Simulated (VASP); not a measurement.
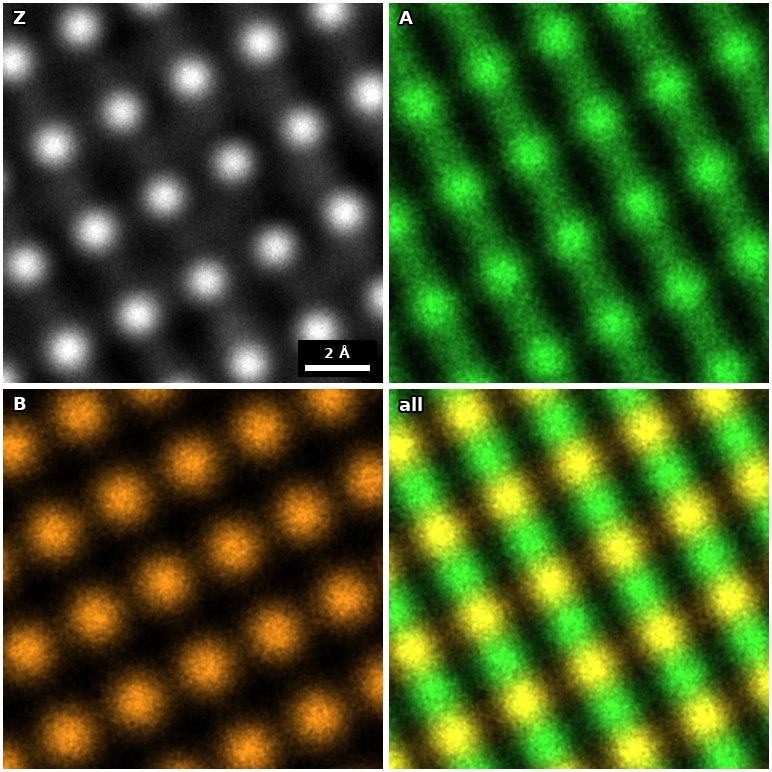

YbAl3 (Pm-3m, No. 221) along [211]. Panel Z: The image is simulated as a sum over atoms of Z^1.7, blurred by a 1.05 Å probe (no channelling). The probe carries 15 % of its weight in a tail 2.5 times as wide. Shot noise and the speckle of an amorphous layer were added. The other panels are simulated element maps (the number of atoms of one element along the beam, blurred by 1.4 Å, with counting noise; each on its own scale, no channelling); the last overlays them. Atomic positions: coordinates from a relaxation with VASP, VASP Kohn-Sham DFT of a periodic cell, RPBE with D3, VASP PAW PBE potentials, recommended.

```yaml
crystal:
  lattice:
    - [4.21985, 0.00000, 0.00000]
    - [0.00000, 4.21985, 0.00000]
    - [0.00000, 0.00000, 4.21985]
  atoms:
    - { symbol: Yb, position: [0.00000, 0.00000, 0.00000] }
    - { symbol: Al, position: [0.50000, 0.00000, 0.50000] }
    - { symbol: Al, position: [0.50000, 0.50000, 0.00000] }
    - { symbol: Al, position: [0.00000, 0.50000, 0.50000] }
```

Question: Which element does each lettered map show?

Answer: A: Al, B: Yb. The projected cell (2.44 × 2.98 Å, 90°) holds 2 columns: 1 of Yb + Al and 1 of Al. Columns shared by several elements: Yb + Al.

The RPBE+D3 cell relaxation behind this (4 atoms in its input) took 7 min (wall time) on one MPI rank of Intel Xeon 6975P-C (Granite Rapids). Launch command: `mpirun -np 1 vasp_std > vasp.out`. The host was shared with other jobs, which can slow a run.
